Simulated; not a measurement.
**CuSn8O16 (cell with a defect): density, localisation and related maps**

```xyz
25
Lattice="4.8272 -4.8272 0.0000 -4.8272 -4.8272 0.0000 0.0000 4.8272 -6.4763" Properties=species:S:1:pos:R:3 pbc="T T T"
Sn    2.4248   -2.4302   -1.6353
Sn   -2.5065   -2.4576   -4.9276
Sn   -2.3691   -2.4619   -1.6351
Sn    2.5622   -2.4342   -4.9273
Sn    0.0137    0.0874   -3.2229
Sn    0.0435   -0.0170   -0.0405
Sn    0.0421   -4.9794   -3.2229
Sn    0.0123   -4.8750   -0.0404
O     0.9737   -0.9354   -1.6693
O    -3.9061   -0.9729   -4.8947
O     0.9614   -5.8465   -1.6064
O     1.0593   -0.8857   -4.8962
O     3.9218   -3.8724   -1.6064
O    -1.0043   -4.0071   -4.8969
O    -0.9180   -3.9567   -1.6691
O    -0.8651    0.9082   -4.8947
O     1.5808   -3.4713   -3.2523
O     1.4470   -3.3712   -0.0672
O    -3.3356   -3.3307   -3.2568
O    -3.2940   -3.3873   -0.0080
O     3.3917   -1.5613   -3.2567
O    -1.4778   -6.3314   -0.0084
O    -1.5249   -1.4202   -3.2518
O    -1.3913   -1.5208   -0.0670
Cu    0.0272   -2.4468   -4.0972
```

The program warned that a starting moment wasn't kept; spin-polarised, but the moments vanished.

All numbers below come from DFT PBE, scalar-relativistic, plane waves, PAW.

In a PAW calculation such maps are meaningful between the atoms, not at the nuclei.

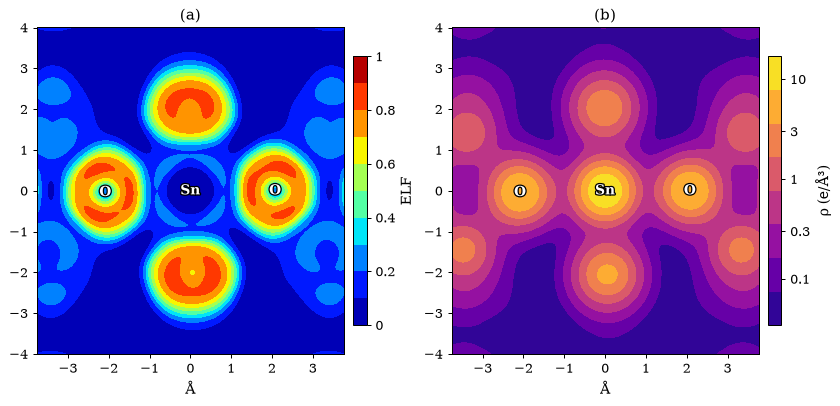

Figure 1. (a) ELF; (b) valence charge density (pseudo) on the (100) plane of the calculation cell.

**Describe what can be read from this map.**

Atoms in the plane: Sn and O. Atoms just off the plane (Sn, 0.7 Å away and O, 0.4 Å away) can leave unmarked features too. Sn–O (2.08 Å): ρ is about 0.63 e/Å³ halfway; the ELF peaks at about 0.80 in the valence shell of O, 0.6 Å from its nucleus, and is about 0.25 at the midpoint; no shared electron pair shows on this line. Between the atoms the lowest density in this plane is 0.03 e/Å³.

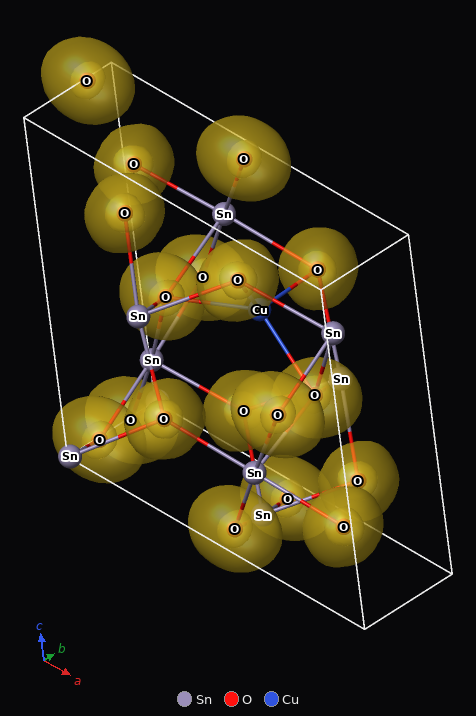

Figure 2. Isosurface of the electron localisation function at 0.7 (yellow), seen slightly off an axis. Only the valence region is drawn (cores and ρ < 0.01 e/Å³ removed). Sticks mark near contacts.

**Where are the electrons localised?**

At this value the surface marks out 16 regions wrapped around O (the valence shell of each), counted in one cell of 25 atoms. Regions shared between cells count once. Profiles from the grid: Cu–O (2.03 Å): the ELF peaks at about 0.80 in the valence shell of O, 0.6 Å from its nucleus, and is about 0.15 at the midpoint: no localised pair shows between them. Sn–O (2.04 Å): the ELF peaks at about 0.80 in the valence shell of O, 0.6 Å from its nucleus, and is about 0.25 at the midpoint (no localised pair shows between them).

**Does the calculation give a band gap?**

It has no gap at the Fermi level at this level of theory.

Run time: the PBE relaxation behind this (25 atoms in its input) took 9.8 min of wall time on 4 threads of Intel Xeon Platinum 8488C (Sapphire Rapids), with a peak memory of 1.9 GiB. Launch command: `dft run input.yaml --threads 4 --pin off --max-ram 10240MiB --backend cpu --events-out ev --progress --plain --runs-dir out`. The host was shared, and the program was a development build.
